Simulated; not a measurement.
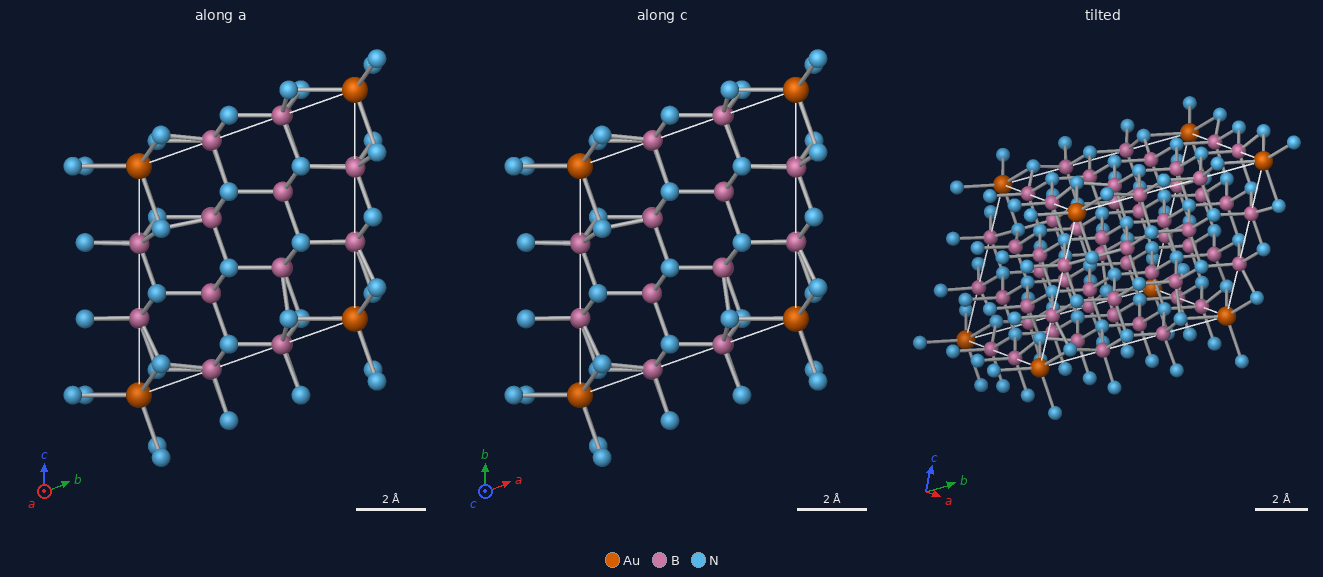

We look at a ball-and-stick model of the crystal along the a axis, along the c axis and slightly off an axis. The parallelepiped is the simulation cell. Some neighbours outside the box are added.

Edges and angles: a = 7.67 Å, b = 7.67 Å, c = 7.67 Å, α = 60.00°, β = 60.00°, γ = 60.00°.

The composition is B26AuN27.

Question: Give the crystal system and centring.

Answer: Face-centred cubic.

Question: What are the neighbours of Au?

Answer: Each Au has four N in a tetrahedral arrangement at about 1.9 Å.

Question: Describe the environment of the B atoms.

Answer: Each B has four N in a distorted tetrahedral arrangement at about 1.5 to 1.6 Å.

Question: What kind of network do the bonds form?

Answer: The bonds build a three-dimensional framework.

The initial geometry was a structure as deposited in the Crystallography Open Database, repeated into a supercell with a point defect put in. The atoms were relaxed in a fixed cell with DFT, PBE, plane-wave PAW, scalar-relativistic.

At this level of theory the cell isn't at rest (compressed, at 23 GPa), so its distances can differ from those at equilibrium, the more so the softer the solid.

Time and hardware: the run behind this (54 atoms in its input) took 2.9 min (wall time) on one thread of Arm Neoverse V1, with a peak memory of 0.8 GiB. The command was `dft run input.yaml --threads 1 --pin off --max-ram 3072MiB --backend cpu --events-out ev --progress --plain --runs-dir out`. The host was shared, so the time is rough. The program was a development build.
